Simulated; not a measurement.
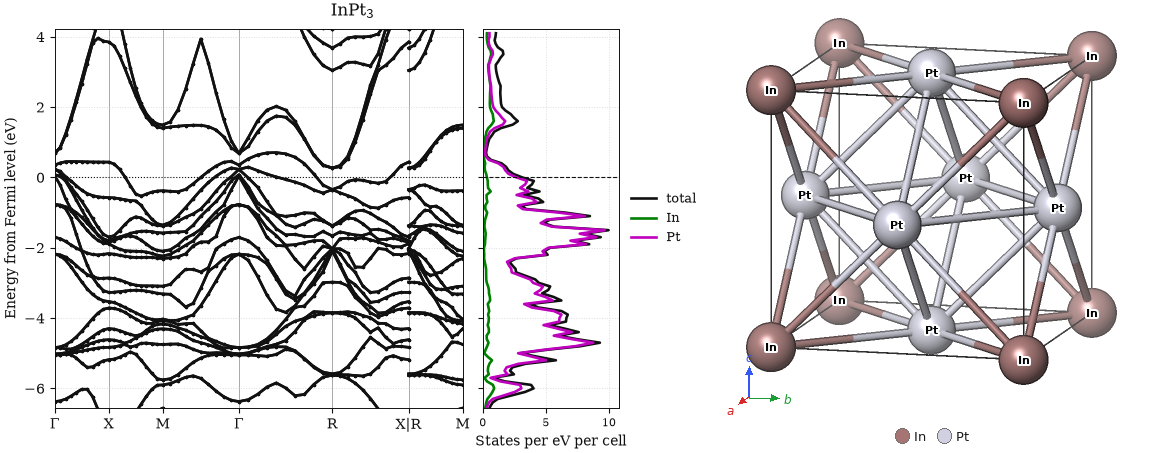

Band structure and density of states, beside the structure. Energies are counted from the Fermi level. The partial curves are projected on Löwdin-orthogonalised atomic shells.

System: InPt3, space group Pm-3m (No. 221), 4 atoms in the cell.

```yaml
crystal:
  lattice:
    - [4.04902, 0.00000, 0.00000]
    - [0.00000, 4.04902, 0.00000]
    - [0.00000, 0.00000, 4.04902]
  atoms:
    - { symbol: In, position: [0.00000, 0.00000, 0.00000] }
    - { symbol: Pt, position: [0.50000, 0.50000, 0.00000] }
    - { symbol: Pt, position: [0.00000, 0.50000, 0.50000] }
    - { symbol: Pt, position: [0.50000, 0.00000, 0.50000] }
```

Method: DFT PBE, spin-orbit coupling, plane waves, PAW, 10×10×10 k mesh, Gaussian smearing of 0.1 eV.

Metal, semiconductor or insulator?

Answer. A metal: bands cross the Fermi level along this path.

On which lines of the path do bands cross the Fermi level?

Answer. Bands cross the Fermi level on Γ–X, X–M, M–Γ, Γ–R and R–X, and not on R–M.

What is the density of states at the Fermi level?

Answer. The density of states at the Fermi level isn't well fixed here: it changes fast, and within 0.3 eV it runs from 1.8 to 4 per eV and cell.

Timing: the PBE single point with spin-orbit coupling behind this (4 atoms in its input) took 73 s on one thread of Intel Xeon 6975P-C (Granite Rapids). Launch command: `dft run input.yaml --threads 1 --pin off --max-ram 2560MiB --backend cpu --events-out ev --progress --plain --runs-dir out`. The host was shared, so the time is rough. The program was a development build.
